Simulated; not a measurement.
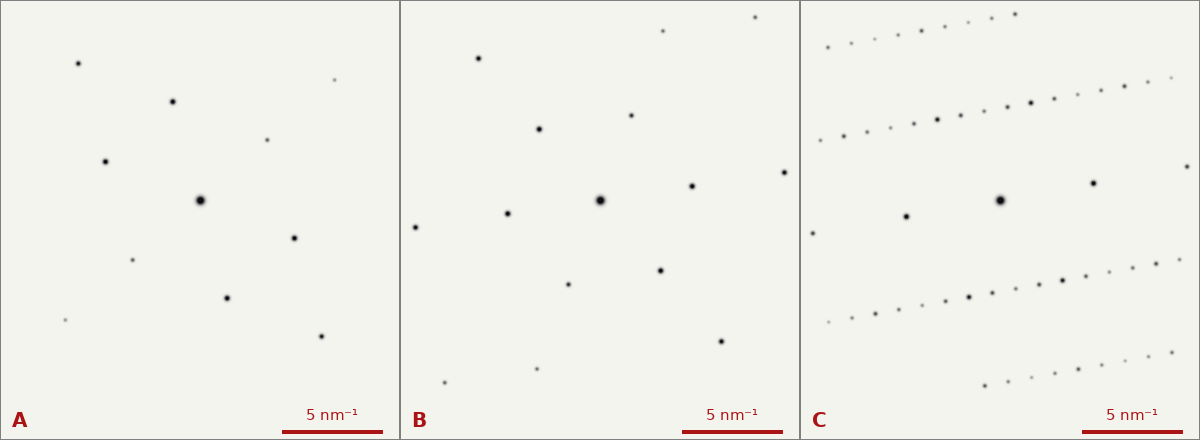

The patterns are kinematic simulations for 200 kV electrons (no multiple scattering; isotropic B = 0.5 Å²).

All three come from Cu, space group P6_3/mmc (No. 194), a = 2.561 Å, c = 8.419 Å (hexagonal axes). Structure: the geometry relaxed with the program, DFT PBE, scalar-relativistic, plane waves, PAW.

**Assign the zone axes [100], [101], [201] to A, B and C.**

A is [201]: centred rectangular net of 0 1 0 at d = 2.22 Å and 1 0 -2 at d = 1.96 Å, at 63.7°. B is [101]: centred rectangular net of 0 1 0 at d = 2.22 Å and 1 0 -1 at d = 2.15 Å, at 61.1°. C is [100]: rectangular net of 0 0 1 (itself extinct) at d = 8.42 Å and 0 1 0 at d = 2.22 Å, at 90.0°.

Run time: the PBE cell relaxation behind this (4 atoms in its input) needed 79 s of wall time on one thread (processor not recorded). The program was a development build.
